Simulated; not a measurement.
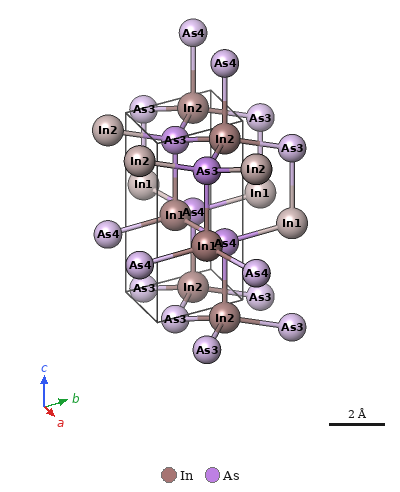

Fig. 1: The input geometry of run A (ball-and-stick view of the cell of the calculation, repeated 2 × 1 × 1, seen slightly off an axis; neighbours outside the cell are drawn fainter; atoms are numbered from 1 in the order of the input). An atom can appear more than once, as a periodic image.

**Two runs on InAs**

System: InAs (4 atoms in the cell).
Method of run A: DFT PBE, scalar-relativistic, plane waves, PAW, PAW set soft_1, no spin polarisation.

The structure derives from a Materials Project entry. Text and figures count atoms from 1; the logs count them from 0 in places.

**The input, run A**
```yaml
crystal:
  lattice:
    - [4.46414953, 0.0, 0.0]
    - [-2.232074765, 3.8660668993, 0.0]
    - [0.0, 0.0, 6.8587193379]
  atoms:
    - { symbol: In, position: [0.6666666667, 0.3333333333, 0.5004909466] }
    - { symbol: In, position: [0.3333333333, 0.6666666667, 0.0004909466] }
    - { symbol: As, position: [0.6666666667, 0.3333333333, 0.9197598292] }
    - { symbol: As, position: [0.3333333333, 0.6666666667, 0.4197598292] }
basis:
  ecutwfc: 420
kpoints:
  mp_grid: { grid: [12, 12, 6] }
hamiltonian:
  xc: pbe
  pseudopotentials: { kind: paw, paw: { folder: soft_1 } }
scf:
  occupations: { method: gaussian, width: 0.15 }
output:
  forces: true
  stress: true
  eigenvalues: true
```

Launched with:
```bash
dft run input.yaml --threads 2 --pin off --max-ram 4096MiB --backend cpu --events-out ev --progress --plain --runs-dir out
```

Hardware: 2 threads of Arm Neoverse N1, 98 GiB of memory available, shared host.

**Output, shortened to warnings, some set-up lines, iterations and results (run A)**
```
Basis set: ecut = 420 eV, 2309 PW (Γ), exchange–correlation on 60×60×96 points (8 copies of the dense FFT grid, shifted against one another)
Symmetry: 12 space group operations
k-points: 76 of 864 (time reversal used)
Initial density: superposition of atomic densities (chi_scale 0.1, normalization cell, long waves kept (reshape's long-wave potential 0.00 eV rms))
[...]
SCF iter   1: F=—  HF=-20908.858234 eV  |F-HF|=—  |Δ(HF+E_count)|=         —  Δρ=2.75e-2  dr2=7.53e-1  ethr=3.10e-3  ⟨swp⟩=6.1  Hψ=10654  notcnv=0
SCF iter   2: F=—  HF=-20908.771742 eV  |F-HF|=—  |Δ(HF+E_count)|=   8.65e-2  Δρ=1.74e-2  dr2=3.48e-1  ethr=1.34e-3  ⟨swp⟩=2.0  Hψ=3528  notcnv=0  defer=106
SCF iter   3: F=—  HF=-20908.710914 eV  |F-HF|=—  |Δ(HF+E_count)|=   6.08e-2  Δρ=3.03e-3  dr2=2.29e-2  ethr=6.21e-4  ⟨swp⟩=2.7  Hψ=3242  notcnv=0  defer=106
SCF iter   4: F=—  HF=-20908.718114 eV  |F-HF|=—  |Δ(HF+E_count)|=   7.20e-3  Δρ=1.06e-3  dr2=3.61e-3  ethr=4.09e-5  ⟨swp⟩=2.0  Hψ=2906  notcnv=0  defer=106
SCF iter   5: F=—  HF=-20908.721550 eV  |F-HF|=—  |Δ(HF+E_count)|=   3.44e-3  Δρ=4.76e-4  dr2=4.99e-4  ethr=6.45e-6  ⟨swp⟩=2.0  Hψ=3090  notcnv=0  defer=106
SCF iter   6: F=—  HF=-20908.722557 eV  |F-HF|=—  |Δ(HF+E_count)|=   1.01e-3  Δρ=1.73e-4  dr2=5.61e-5  ethr=8.91e-7  ⟨swp⟩=2.0  Hψ=4615  notcnv=0  defer=106
SCF iter   7: F=—  HF=-20908.722642 eV  |F-HF|=—  |Δ(HF+E_count)|=   8.51e-5  Δρ=8.03e-5  dr2=1.33e-5  ethr=1.00e-7  ⟨swp⟩=2.0  Hψ=4698  notcnv=0  defer=106
SCF iter   8: F=—  HF=-20908.722651 eV  |F-HF|=—  |Δ(HF+E_count)|=   8.89e-6  Δρ=4.15e-5  dr2=3.31e-6  ethr=2.37e-8  ⟨swp⟩=2.0  Hψ=4619  notcnv=0  defer=106
SCF iter   9: F=—  HF=-20908.722654 eV  |F-HF|=—  |Δ(HF+E_count)|=   3.03e-6  Δρ=1.28e-5  dr2=3.17e-7  ethr=5.91e-9  ⟨swp⟩=2.9  Hψ=4635  notcnv=0  defer=106
SCF iter  10: F=-20908.722654 eV  HF=-20908.722654 eV  |F-HF|=2.61e-8  |Δ(HF+E_count)|=   2.14e-7  Δρ=3.00e-6  dr2=1.66e-8  ethr=1.79e-10  ⟨swp⟩=9.4  Hψ=11860  notcnv=0
SCF 1 converged in 10 iterations: F = -20908.722654 eV  dr2 = 1.66e-8
SCF converged after 10 iterations
Free energy (F): -20908.722654 eV
Harris-Foulkes:  -20908.722654 eV  (|F-HF|=2.61e-8)
Internal energy: -20908.719565 eV  (E = F + TS)
E sigma→0 (E₀):  -20908.721110 eV
Entropy (-TS):   -0.003090 eV (-0.772 meV/atom)
Fermi energy:    7.069602 eV
--- Per-component energies (eV) ---
  E_band       = -675.047299
  E_kinetic    = 629.959103
  E_local      = -7149.038190  (includes V_loc(G=0)·N_el)
  E_nonlocal   = -132.407512
  E_hartree    = 3540.225300
  E_xc         = -425.088109
  E_vxc        = -324.146351  (∫ρ·V_xc dr)
  E_paw        = -12446.145725  (= ΣΔE_a)
  E_vpaw       = -779.869413  (= ΣTr[D̂ρ^β])
  E_aug_tail   = 0.000315  (compensation charges beyond the density's cutoff)
  E_ewald      = -4926.224747
  E_smearing   = -0.003090  (= −TS)
  E_closure    = 0.000000  (closes the sum)
  Σ components = -20908.722654   (vs F -20908.722654, Δ=0.00e0)
--- Forces (eV/Å), atoms counted from 1 ---
  atom   1  In    -0.00000000     0.00000000     0.95765810
  atom   2  In    -0.00000000    -0.00000000     0.95765810
  atom   3  As     0.00000000     0.00000000    -0.95765772
  atom   4  As     0.00000000    -0.00000000    -0.95765772
  max |Σ_I F_I| component: 7.60e-7 eV/Å
--- Stress (GPa, compression-positive) ---
        0.701489       0.000000       0.000000
       -0.000000       0.701489       0.000000
        0.000000       0.000000      -1.085657
  P = ⅓ Tr σ = 0.1058 GPa (1.058 kbar)
```

For run B the input was changed thus:
```diff
-    - { symbol: As, position: [0.6666666667, 0.3333333333, 0.9197598292] }
-    - { symbol: As, position: [0.3333333333, 0.6666666667, 0.4197598292] }
+    - { symbol: As, position: [0.6666666667, 0.3333333333, 0.8526336655] }
+    - { symbol: As, position: [0.3333333333, 0.6666666667, 0.3526336655] }
+  xc_grid: 3
```

What does this change do to the results?

With the same functional and potentials, run B lies 59.1 meV per atom higher (other lines of the input change too). The pressure goes from 0.11 to 2.12 GPa. The largest force goes from 0.958 to 2.406 eV/Å. The SCF takes 8 iterations against 10.

**Output, shortened to warnings, some set-up lines, iterations and results (run B)**
```
Basis set: ecut = 420 eV, 2309 PW (Γ), exchange–correlation on 90×90×144 points (27 copies of the dense FFT grid, shifted against one another)
Symmetry: 12 space group operations
k-points: 76 of 864 (time reversal used)
Initial density: superposition of atomic densities (chi_scale 0.1, normalization cell, long waves kept (reshape's long-wave potential 0.00 eV rms))
[...]
SCF iter   1: F=—  HF=-20908.631297 eV  |F-HF|=—  |Δ(HF+E_count)|=         —  Δρ=2.82e-2  dr2=8.01e-1  ethr=3.10e-3  ⟨swp⟩=6.1  Hψ=11035  notcnv=0
SCF iter   2: F=—  HF=-20908.519318 eV  |F-HF|=—  |Δ(HF+E_count)|=   1.12e-1  Δρ=1.61e-2  dr2=2.71e-1  ethr=1.43e-3  ⟨swp⟩=2.0  Hψ=3521  notcnv=0  defer=115
SCF iter   3: F=—  HF=-20908.481530 eV  |F-HF|=—  |Δ(HF+E_count)|=   3.78e-2  Δρ=1.80e-3  dr2=5.90e-3  ethr=4.84e-4  ⟨swp⟩=3.0  Hψ=4936  notcnv=0  defer=115
SCF iter   4: F=—  HF=-20908.485228 eV  |F-HF|=—  |Δ(HF+E_count)|=   3.70e-3  Δρ=6.65e-4  dr2=9.67e-4  ethr=1.05e-5  ⟨swp⟩=2.0  Hψ=4598  notcnv=0  defer=115
SCF iter   5: F=—  HF=-20908.485834 eV  |F-HF|=—  |Δ(HF+E_count)|=   6.06e-4  Δρ=2.74e-4  dr2=1.66e-4  ethr=1.73e-6  ⟨swp⟩=2.0  Hψ=4598  notcnv=0  defer=115
SCF iter   6: F=—  HF=-20908.486079 eV  |F-HF|=—  |Δ(HF+E_count)|=   2.45e-4  Δρ=1.04e-4  dr2=1.55e-5  ethr=2.97e-7  ⟨swp⟩=2.0  Hψ=4600  notcnv=0  defer=115
SCF iter   7: F=—  HF=-20908.486148 eV  |F-HF|=—  |Δ(HF+E_count)|=   6.93e-5  Δρ=3.19e-5  dr2=1.35e-6  ethr=2.77e-8  ⟨swp⟩=2.0  Hψ=3892  notcnv=0  defer=115
SCF iter   8: F=-20908.486153 eV  HF=-20908.486152 eV  |F-HF|=2.55e-7  |Δ(HF+E_count)|=   4.03e-6  Δρ=6.93e-6  dr2=8.16e-8  ethr=1.79e-10  ⟨swp⟩=8.6  Hψ=13221  notcnv=0
SCF 1 converged in 8 iterations: F = -20908.486153 eV  dr2 = 8.16e-8
SCF converged after 8 iterations
Free energy (F): -20908.486153 eV
Harris-Foulkes:  -20908.486152 eV  (|F-HF|=2.55e-7)
Internal energy: -20908.485680 eV  (E = F + TS)
E sigma→0 (E₀):  -20908.485916 eV
Entropy (-TS):   -0.000473 eV (-0.118 meV/atom)
Fermi energy:    7.064076 eV
--- Per-component energies (eV) ---
  E_band       = -677.031149
  E_kinetic    = 631.619903
  E_local      = -7207.408319  (includes V_loc(G=0)·N_el)
  E_nonlocal   = -132.352256
  E_hartree    = 3567.971327
  E_xc         = -425.781624
  E_vxc        = -325.040879  (∫ρ·V_xc dr)
  E_paw        = -12446.112187  (= ΣΔE_a)
  E_vpaw       = -779.801751  (= ΣTr[D̂ρ^β])
  E_aug_tail   = 0.000278  (compensation charges beyond the density's cutoff)
  E_ewald      = -4896.422802
  E_smearing   = -0.000473  (= −TS)
  E_closure    = -0.000000  (closes the sum)
  Σ components = -20908.486153   (vs F -20908.486153, Δ=0.00e0)
--- Forces (eV/Å), atoms counted from 1 ---
  atom   1  In     0.00000000     0.00000000    -2.40644517
  atom   2  In    -0.00000000    -0.00000000    -2.40644517
  atom   3  As     0.00000000     0.00000000     2.40644000
  atom   4  As    -0.00000000    -0.00000000     2.40644000
  max |Σ_I F_I| component: 1.03e-5 eV/Å
--- Stress (GPa, compression-positive) ---
       -3.409015       0.000000       0.000000
        0.000000      -3.409015       0.000000
        0.000000       0.000000      13.175947
  P = ⅓ Tr σ = 2.1193 GPa (21.193 kbar)
```

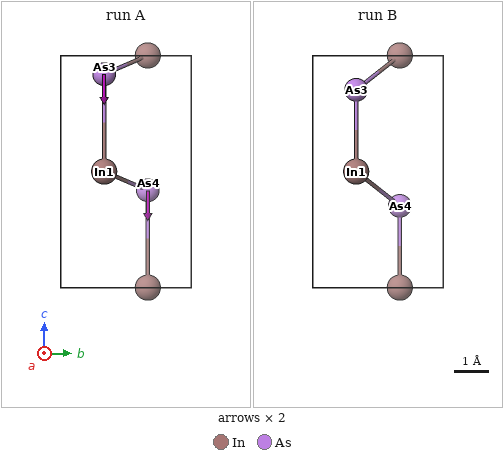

Fig. 2: The two input geometries at one scale (ball-and-stick view of the cell of the calculation, along the a axis). The pink arrows on the first give the shifts of the atoms relative to the cell, magnified 2 times. The largest moves, 0.46 Å, are those of As atoms. In stays in place. The lattice vectors keep their values. Among the contacts that change: As–In 2.876 → 2.415 Å, As–In 2.636 → 2.770 Å.

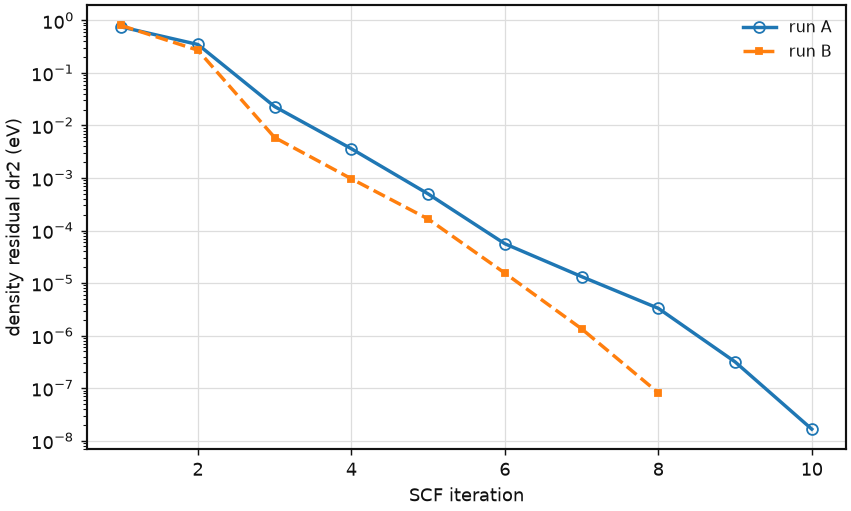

Fig. 3: Convergence of the two runs: density residual dr2 against the SCF iteration. Run A takes 10 iterations in all, and run B takes 8.

**The two runs side by side**

| quantity | run A | run B |
| --- | --- | --- |
| outcome | converged | converged |
| free energy per atom (eV) | −5227.1807 | −5227.1215 |
| energy per atom, smearing taken to zero (eV) | −5227.1803 | −5227.1215 |
| gap on the mesh (eV) | 0.00 | 0.00 |
| pressure (GPa) | 0.11 | 2.12 |
| largest force (eV/Å) | 0.958 | 2.406 |
| SCF iterations | 10 | 8 |
| irreducible k-points | 76 | 76 |
| plane waves at Γ | 2309 | 2309 |
| wall time (shared host) | 29 s | 28 s |
